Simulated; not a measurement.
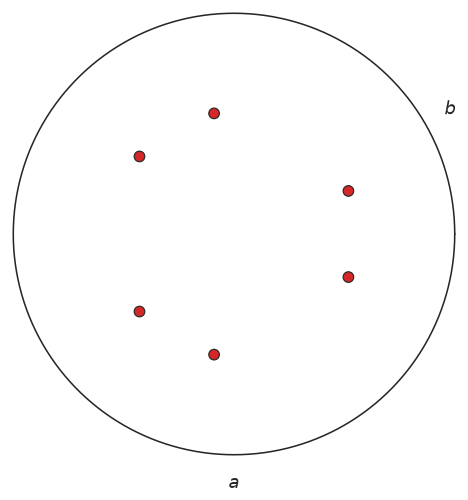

Stereographic projection: filled dots lie in the upper hemisphere, open rings in the lower. The c axis points at the viewer. The poles are all faces of one general form. Computed from the symmetry operations of a computed or model structure of composition ZnCdSe2.

Q: Which point group is this?

A: 3m (C3v), order 6, trigonal system: one threefold axis, three mirror planes.

Q: Which physical properties does it allow?

A: It is not centrosymmetric; polar, so pyroelectricity and piezoelectricity are allowed; it is not chiral.

Time and hardware: the LDA cell relaxation behind this (4 atoms in its input) needed 2.2 min on one thread of Intel Xeon 6975P-C (Granite Rapids). The host was shared with other jobs. The program was a development build.
